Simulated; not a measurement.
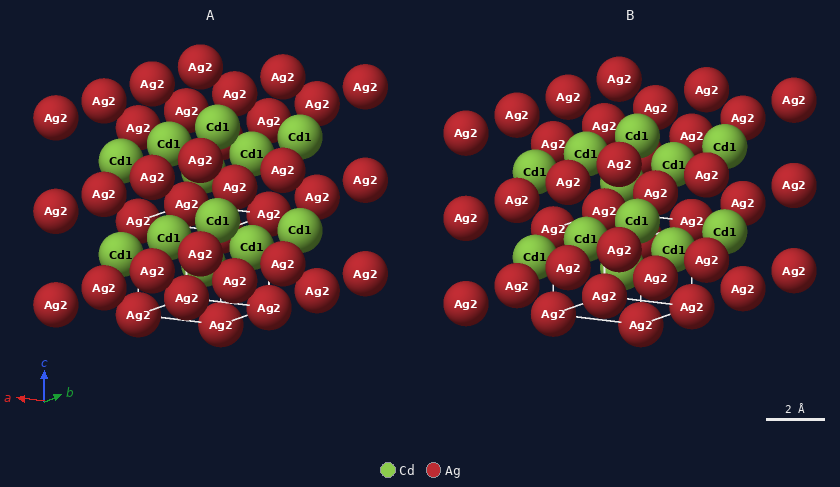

Two geometries of crystalline CdAg (set up in Pm-3m): one is the relaxed structure, the other was perturbed away from it. A spheres-only model of the cell of the calculation, repeated 2 × 3 × 2 with one cell outlined, seen from a free direction.

These are results of an electronic-structure code, DFT PBEsol, scalar-relativistic, plane waves, PAW, not measurements. (plane-wave cutoff 420 eV; k-point mesh 16 × 16 × 16; occupations gaussian; smearing width 0.1 eV; no spin polarisation)

Question: Which one is perturbed?

Answer: Structure B is the perturbed one. Biaxial strain in the a–b plane, +6.0 %, is applied. The c axis and the atoms are relaxed. The energy rises by 14.9 meV per atom. Pressure: −0.1 GPa before, −1.8 GPa after. The principal stresses (compression positive) are 0.0 GPa along c and −2.8 GPa across it. It is metallic before and after. The volume changes by +2.5 %, with a = b 3.310 → 3.508 Å (+6.0 %), c 3.310 → 3.018 Å (−8.8 %). The atoms keep their places relative to the cell (all moves are under 0.005 Å). Some distances before and after: Cd–Cd 3.310 → 3.018 to 3.508 Å, Ag–Ag 3.310 → 3.018 to 3.508 Å, Ag–Cd 2.866 → 2.904 Å. The space group (tolerance 0.01 Å) goes from Pm-3m (No. 221) to P4/mmm (No. 123).

Wall time of the runs with 2 atoms in the input, where recorded: PBEsol single point, 4.7 s on one thread of Arm Neoverse V2; PBEsol cell relaxation, 80 s on one thread of Intel Xeon Platinum 8259CL (Skylake/Cascade Lake). This isn't a like-for-like benchmark. The hosts were shared, and the program was a development build.
